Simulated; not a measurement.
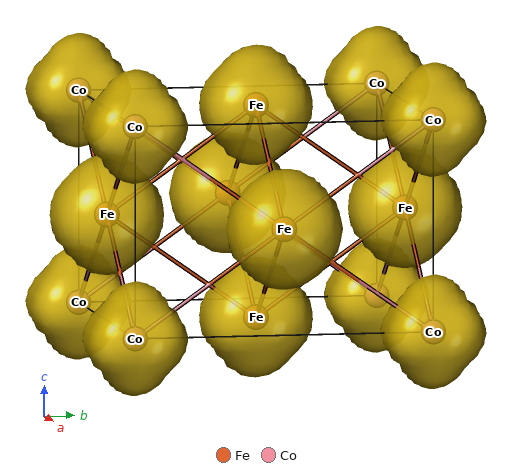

The picture shows: Fe₃Co. Isosurface of the magnetisation density (up minus down) at +0.3 e/Å³ (yellow), seen slightly off an axis. Sticks mark near contacts.

Space group P4/mmm; a cell that goes back to a database of computed crystals (as listed there, or changed since), not necessarily the ambient phase; spin-polarised.

These are results of DFT LDA, scalar-relativistic, plane waves, PAW, not measurements.

Q: Where is the spin, and how is it ordered?

A: The largest spin moments sit on Fe: +2.4 μB (×2) and +2.1 μB; Co: +1.7 μB in one cell of 4 atoms: parallel main moments (a ferromagnetic arrangement) in this solution. The cell of the calculation (4 atoms) carries 8.7 μB of net spin moment.

The LDA cell relaxation behind this (4 atoms in its input) took 7.2 min on 2 threads of Intel Xeon at 2.5 GHz (Skylake/Cascade Lake), with a peak memory of 0.98 GiB. The host was shared, so the time is rough. The program was a development build.
